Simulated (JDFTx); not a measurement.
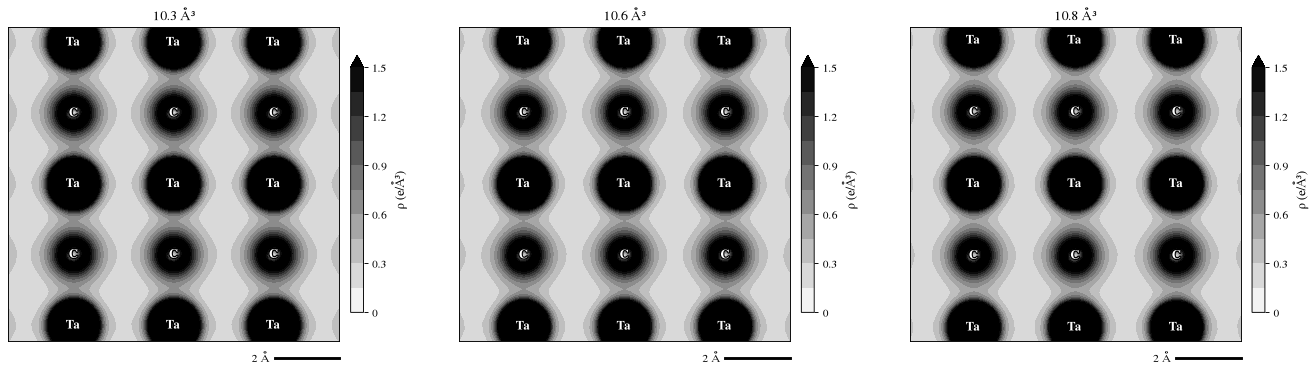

TaC. The valence pseudo-density of cells scaled evenly to different volumes (given per atom above each panel), on the (101̄) plane of each (indices in the axes of the cell below), at one length scale and on one colour scale.

Method: Kohn-Sham DFT of a periodic cell, PBE, PseudoDojo-SR-PBE-0.5-standard (JDFTx).

In a pseudopotential calculation such maps are meaningful between the atoms, not at the nuclei.

The largest cell:

```cif
data_structure
_symmetry_space_group_name_H-M 'P 1'
_symmetry_Int_Tables_number 1
_cell_length_a 3.1646
_cell_length_b 3.1646
_cell_length_c 3.1646
_cell_angle_alpha 60.000
_cell_angle_beta 60.000
_cell_angle_gamma 60.000
_cell_volume 22.41
loop_
_atom_site_label
_atom_site_type_symbol
_atom_site_fract_x
_atom_site_fract_y
_atom_site_fract_z
_atom_site_occupancy
Ta1 Ta 0.00000 0.00000 0.00000 1
C1 C 0.50000 0.50000 0.50000 1
```

| volume (Å³/atom) | Ta–C contact in the plane (Å) | ρ at its midpoint (e/Å³) | pressure (GPa) | 
| --- | --- | --- | --- |
| 10.33 | 2.178 | 0.624 | 31.0 | 
| 10.55 | 2.193 | 0.606 | 21.9 | 
| 10.77 | 2.208 | 0.588 | 13.8 | 
| 10.99 | 2.223 | ? | ? | 
| 11.21 | 2.238 | 0.557 | −0.3 | 

Question: What values belong in the row with question marks?

Answer: Over the known rows ln ρ falls by 1.89 per Å of Ta–C distance (a least-squares line), which gives 0.573 e/Å³ at 2.223 Å; the calculation gives 0.572 e/Å³. For the pressure, a straight line in volume between the neighbouring rows gives 6.8 GPa; the calculation gives 6.4, lower because pressure rises ever faster on compression.

Timing: 5 timed runs behind this (PBE equation of state; inputs of 2 atoms) took 45 to 49 s of wall time each (median 46 s), on one thread of Arm Neoverse V1. Launch command: `jdftx -c 1 -i TaC.in -o TaC.out`. The hosts were shared with other jobs.
